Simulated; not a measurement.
# Energy of Ga along a strain of the cell

System: Ga (Cmce, 4 atoms in the cell).
Method: DFT LDA, scalar-relativistic, plane waves, PAW, no spin polarisation.

The 8 runs differ only in the geometry, by a strain of the cell at fixed fractional positions. Against run 4, the strain is εzz = η. The structure derives from an entry of the Crystallography Open Database.

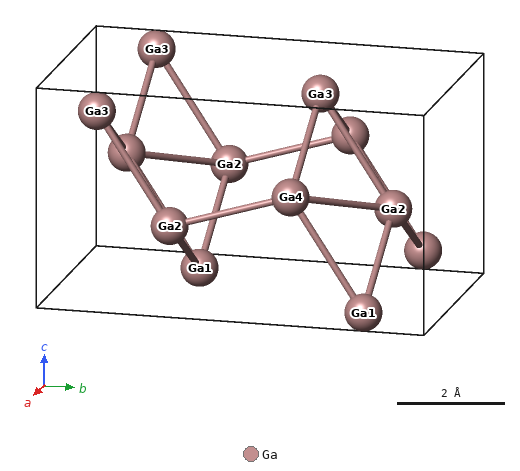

Figure 1. The structure of run 4 (ball-and-stick view of the cell 2 times as large as that of the calculation, set on its symmetry axes, seen slightly off an axis; atoms are numbered from 1 in the order of the input).

### Input of run 4
```yaml
crystal:
  lattice:
    - [2.2085777266, -3.7454996903, 0.0]
    - [2.2085777266, 3.7454996903, 0.0]
    - [0.0, 0.0, 4.2726076296]
  atoms:
    - { symbol: Ga, position: [0.1560190462, 0.8439809538, 0.0845038705] }
    - { symbol: Ga, position: [0.6560190462, 0.3439809538, 0.4154961295] }
    - { symbol: Ga, position: [0.8439809538, 0.1560190462, 0.9154961295] }
    - { symbol: Ga, position: [0.3439809538, 0.6560190462, 0.5845038705] }
basis:
  ecutwfc: 420
kpoints:
  mp_grid: { grid: [10, 10, 10] }
hamiltonian:
  xc: lda
  pseudopotentials: { kind: paw }
scf:
  occupations: { method: gaussian, width: 0.15 }
output:
  forces: true
  stress: true
  eigenvalues: true
```

Command:
```bash
dft run input.yaml --threads 4 --pin off --max-ram 8192MiB --backend cpu --events-out ev --progress --plain --runs-dir out
```

Lattice vectors (Å) and fractional positions of run 4:
```
   2.208578   -3.745500    0.000000
   2.208578    3.745500    0.000000
   0.000000    0.000000    4.272608
Ga  0.156019  0.843981  0.084504
Ga  0.656019  0.343981  0.415496
Ga  0.843981  0.156019  0.915496
Ga  0.343981  0.656019  0.584504
```

Run 3 differs from it as follows:
```diff
-    - [0.0, 0.0, 4.2726076296]
+    - [0.0, 0.0, 4.1061423973]
```

### Results, with one run withheld

| run | strain parameter η (%) | free energy per atom, from the lowest run given (meV) | pressure (GPa) |
| --- | --- | --- | --- |
| 1 | −11.6883 | 216.46 | 18.56 |
| 2 | −7.7922 | 105.04 | 11.98 |
| 3 | −3.8961 | ? | ? |
| 4 | 0.0000 | 0.35 | 2.94 |
| 5 | 7.7922 | 0.00 | −2.14 |
| 6 | 11.6883 | 22.08 | −3.63 |
| 7 | 15.5844 | 51.09 | −4.72 |
| 8 | 19.4805 | 84.89 | −5.61 |

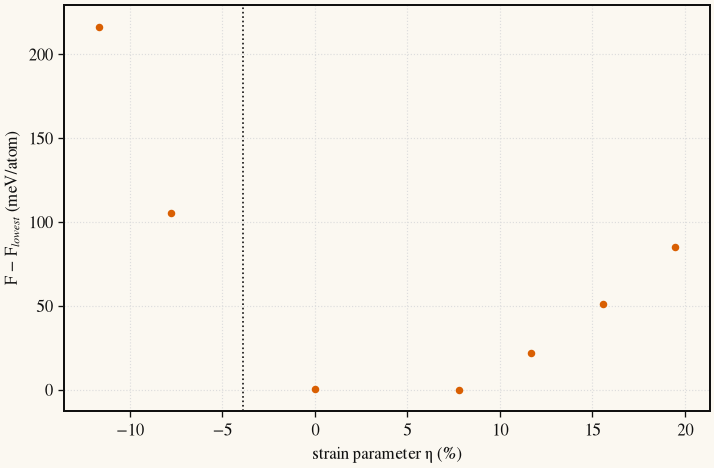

Figure 2. Free energy per atom of the runs given; the dotted line marks run 3.

What should run 3 give?

A cubic polynomial in the coordinate, fitted to the 7 runs given, misses them by at most 1.63 meV per atom. With x = η − 5.0093, it reads F = −9.6617 + 1.5738 x + 0.60031 x² − 0.01809 x³ (meV per atom). At run 3 it gives 36.71 meV per atom, and the run itself gives 35.59. The fit has its minimum at η = 3.7681 %.

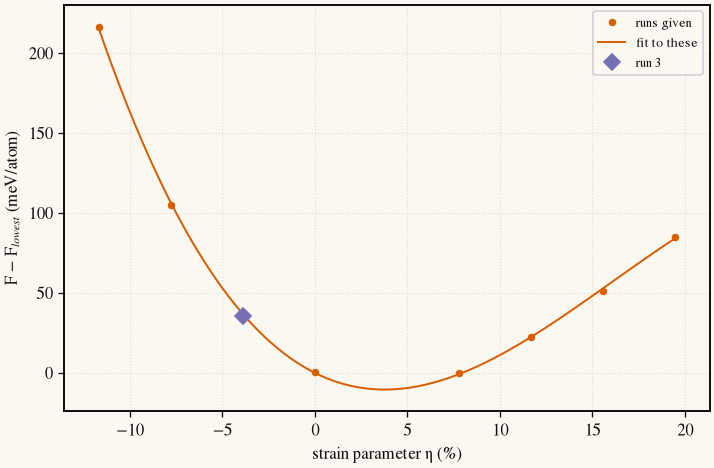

Figure 3. The fit and the withheld run.

### Output, shortened to warnings, some set-up lines, iterations and results (run 3)
```
Basis set: ecut = 420 eV, 1331 PW (Γ)
Symmetry: 8 space group operations
k-points: 186 of 1000
Initial density: superposition of atomic densities (neutral atoms: chi_scale 0, normalization atom), corrected by the library's trained network
[...]
SCF iter   1: F=—  HF=-14827.749071 eV  |F-HF|=—  |Δ(HF+E_count)|=         —  Δρ=5.90e-3  dr2=8.24e-3  ethr=1.77e-3  ⟨swp⟩=5.2  Hψ=21272  notcnv=0
SCF iter   2: F=—  HF=-14827.746379 eV  |F-HF|=—  |Δ(HF+E_count)|=   2.69e-3  Δρ=2.50e-3  dr2=2.74e-3  ethr=1.59e-5  ⟨swp⟩=2.0  Hψ=12182  notcnv=0
SCF iter   3: F=—  HF=-14827.745790 eV  |F-HF|=—  |Δ(HF+E_count)|=   5.89e-4  Δρ=1.53e-3  dr2=1.03e-3  ethr=5.26e-6  ⟨swp⟩=2.0  Hψ=10547  notcnv=0
SCF iter   4: F=—  HF=-14827.745489 eV  |F-HF|=—  |Δ(HF+E_count)|=   3.02e-4  Δρ=2.57e-4  dr2=6.42e-5  ethr=1.99e-6  ⟨swp⟩=2.0  Hψ=6611  notcnv=0
SCF iter   5: F=—  HF=-14827.745464 eV  |F-HF|=—  |Δ(HF+E_count)|=   2.50e-5  Δρ=5.67e-5  dr2=3.04e-6  ethr=1.23e-7  ⟨swp⟩=2.1  Hψ=10441  notcnv=0
SCF iter   6: F=—  HF=-14827.745464 eV  |F-HF|=—  |Δ(HF+E_count)|=   1.11e-7  Δρ=1.47e-5  dr2=1.44e-7  ethr=5.85e-9  ⟨swp⟩=2.1  Hψ=7191  notcnv=0
SCF iter   7: F=-14827.745464 eV  HF=-14827.745464 eV  |F-HF|=1.35e-9  |Δ(HF+E_count)|=   4.60e-8  Δρ=3.77e-6  dr2=9.56e-9  ethr=1.92e-10  ⟨swp⟩=6.8  Hψ=24556  notcnv=0
SCF 1 converged in 7 iterations: F = -14827.745464 eV  dr2 = 9.56e-9
SCF converged after 7 iterations
Free energy (F): -14827.745464 eV
Harris-Foulkes:  -14827.745464 eV  (|F-HF|=1.35e-9)
Internal energy: -14827.736939 eV  (E = F + TS)
E sigma→0 (E₀):  -14827.741201 eV
Entropy (-TS):   -0.008525 eV (-2.131 meV/atom)
Fermi energy:    10.579081 eV
--- Per-component energies (eV) ---
  E_band       = -111.159188
  E_kinetic    = 470.312009
  E_local      = -7223.684354  (includes V_loc(G=0)·N_el)
  E_nonlocal   = 1697.742668
  E_hartree    = 3410.630479
  E_xc         = -281.051686
  E_vxc        = -241.430872  (∫ρ·V_xc dr)
  E_paw        = -7639.552987  (= ΣΔE_a)
  E_vpaw       = -1635.355909  (= ΣTr[D̂ρ^β])
  E_aug_tail   = -0.000525  (compensation charges beyond the density's cutoff)
  E_ewald      = -5269.046462
  E_core_change = 6.913920  (= ΣΔE_core)
  E_smearing   = -0.008525  (= −TS)
  E_closure    = -0.000000  (closes the sum)
  Σ components = -14827.745464   (vs F -14827.745464, Δ=0.00e0)
--- Forces (eV/Å), atoms counted from 1 ---
  atom   1  Ga     0.00000000     0.41412314    -0.08124085
  atom   2  Ga     0.00000000     0.41412314     0.08124085
  atom   3  Ga    -0.00000000    -0.41412314     0.08124085
  atom   4  Ga    -0.00000000    -0.41412314    -0.08124085
  max |Σ_I F_I| component: 5.55e-17 eV/Å
--- Stress (GPa, compression-positive) ---
        6.045712       0.000000      -0.000000
        0.000000       2.673636       0.000000
       -0.000000       0.000000      11.843629
  P = ⅓ Tr σ = 6.8543 GPa (68.543 kbar)
```

Time and hardware: 8 timed runs behind this (LDA single point; inputs of 4 atoms) took 9.7 to 14 s of wall time each (median 12 s), on 4 threads of Arm Neoverse N1. The hosts were shared with other jobs. The program was a development build.
